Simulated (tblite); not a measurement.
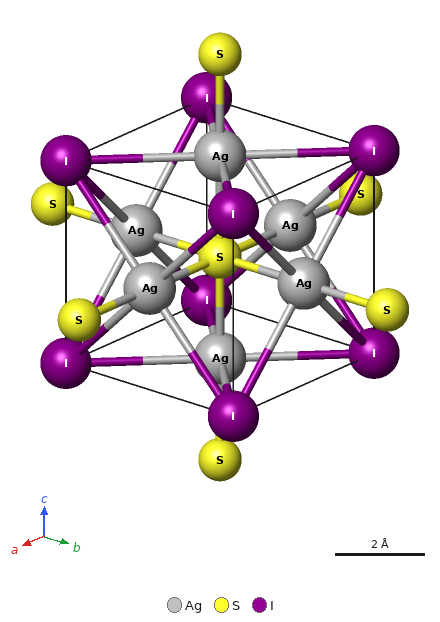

*The input geometry (ball-and-stick view of the cell of the calculation, seen at an oblique angle; bonded neighbours outside the cell are drawn too). An atom can appear more than once, as a periodic image.*

## Single-point calculation of Ag$_{3}$SI

Ag$_{3}$SI (Pm-3m, 5 atoms in the cell), computed with GFN2-xTB tight binding on a periodic cluster of cells at the zone centre (tblite 0.8.0).

The structure derives from an entry of the Crystallography Open Database. The geometry comes from this level: r2SCAN.

The program's output
```
------------------------------------------------------------
  cycle        total energy    energy error   density error
------------------------------------------------------------
      1     -151.8522148787  -1.5208503E+02   3.7058702E-01
      2     -152.1653177671  -3.1310289E-01   2.4847339E-01
      3     -152.1735405543  -8.2227872E-03   3.1162375E-02
      4     -152.1884692105  -1.4928656E-02   3.7712129E-02
      5     -152.1885305305  -6.1319932E-05   1.6385881E-02
      6     -152.1885328089  -2.2784654E-06   9.4493824E-04
      7     -152.1885441779  -1.1369012E-05   1.4652253E-04
      8     -152.1885442746  -9.6657601E-08   3.0098957E-05
      9     -152.1885442755  -9.3103836E-10   5.3780819E-06
------------------------------------------------------------

 total:                                   2.807 sec
energy_per_cell -517.6576533459936
homo -9.567815560332216
lumo -7.00549079261291
stress [[1.6658767983360332, -3.0094675585031474e-08, -3.009483847565768e-08], [-3.0094675577064566e-08, 1.6658767983364728, -3.009475401755344e-08], [-3.009483850142611e-08, -3.009475405703099e-08, 1.665876798336449]]
charges [0.25343761801995857, 0.25343761802006015, 0.253437618019984, -0.5975707813548493, -0.16274773897646372]
electrons 46.0
```

This output came from the following input.

Input file
```python
import json
from ase import Atoms
from ase.build import make_supercell
from ase.units import Bohr, GPa, Hartree
from tblite.interface import Calculator

atoms = Atoms(['Ag', 'Ag', 'Ag', 'S', 'I'],
              cell=[[4.96007319, 0.0, 0.0], [0.0, 4.96007319, 0.0], [0.0, 0.0, 4.96007319]],
              scaled_positions=[[0.5, 0.5, 0.0], [0.0, 0.5, 0.5], [0.5, 0.0, 0.5], [0.5, 0.5, 0.5], [0.0, 0.0, 0.0]],
              pbc=True)
cluster = make_supercell(atoms, [[2, 0, 0], [0, 2, 0], [0, 0, 2]])
calc = Calculator('GFN2-xTB', cluster.numbers, cluster.positions / Bohr, lattice=cluster.cell[:] / Bohr, periodic=cluster.pbc)
calc.set('temperature', 0.02 / Hartree)
calc.set('max-iter', 150)
res = calc.singlepoint()
levels = res.get('orbital-energies') * Hartree
nv = round(res.get('orbital-occupations').sum() / 2)
cells = len(cluster) // len(atoms)
out = {'energy_per_cell': res.get('energy') * Hartree / cells, 'homo': levels[nv - 1], 'lumo': levels[nv],
       'stress': (-res.get('virial') * Hartree / cluster.get_volume() / GPa).tolist(), 'charges': res.get('charges')[:len(atoms)].tolist(), 'electrons': 2 * nv / cells}
json.dump(out, open('results.json', 'w'))
for key, value in out.items():
    print(key, value)
```

Launch command:
```bash
python run.py
```

Summary

- outcome: converged
- space group (tolerance 0.01 Å): Pm-3m (221)
- electrons treated: 46
- total energy: −517.6577 eV
- band gap: 2.56 eV
- pressure: 1.67 GPa
- hardware: 1 thread of Arm Neoverse V1, 24 GiB of memory available, shared host
- wall time: 3.4 s
- peak memory: 0.11 GiB
